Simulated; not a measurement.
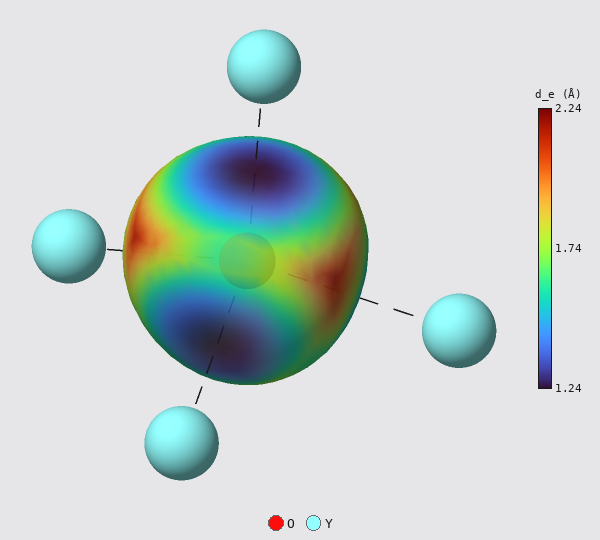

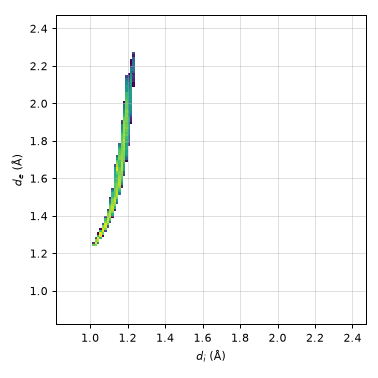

Hirshfeld surface computed for one O atom in Y2SO2 (P-3m1), coloured by d_e. Dashed lines lead to the closest neighbours outside. The second picture is its fingerprint plot, coloured by area on a logarithmic scale (dark little, yellow much).

The surface is where the fragment's share of the procrystal density (the sum of the densities of spherically averaged neutral Hartree-Fock atoms) equals one half. d_i and d_e are the distances from the surface to the nearest nucleus inside and outside. From Rb on the atoms have core potentials, so only their outer electrons count.

Source of the atomic positions: the input geometry of an electronic-structure calculation (not necessarily at equilibrium).

```cif
data_structure
_symmetry_space_group_name_H-M 'P 1'
_symmetry_Int_Tables_number 1
_cell_length_a 3.7913
_cell_length_b 3.7913
_cell_length_c 6.5968
_cell_angle_alpha 90.000
_cell_angle_beta 90.000
_cell_angle_gamma 120.000
_cell_volume 82.12
loop_
_atom_site_label
_atom_site_type_symbol
_atom_site_fract_x
_atom_site_fract_y
_atom_site_fract_z
_atom_site_occupancy
Y1 Y 0.66667 0.33333 0.71722 1
Y2 Y 0.33333 0.66667 0.28278 1
S1 S 0.00000 0.00000 0.00000 1
O1 O 0.33333 0.66667 0.62952 1
O2 O 0.66667 0.33333 0.37048 1
```

What is the shortest distance from the fragment to an atom outside it?

O–Y, 2.26 Å.

How is the surface shared among contacts (nearest atom inside ··· nearest atom outside)?

O···Y 93 %, O···O 6.8 %. The surface faces 7 neighbours with more than 2 % of its area each: 4 Y + 3 O.

Give the size and shape of the surface.

It encloses about 6.2 Å³, has an area of about 17 Å² and a globularity of 0.99 (1 for a sphere).

Where does the fingerprint reach closest to the origin?

The smallest d_i + d_e is about 2.3 Å, which belongs to the shortest contact, O···Y at 2.26 Å; d_e runs from 1.24 to 2.24 Å.

The PBEsol single point behind this (5 atoms in its input) took 5.1 s of wall time on one thread (processor not recorded). The program was a development build.
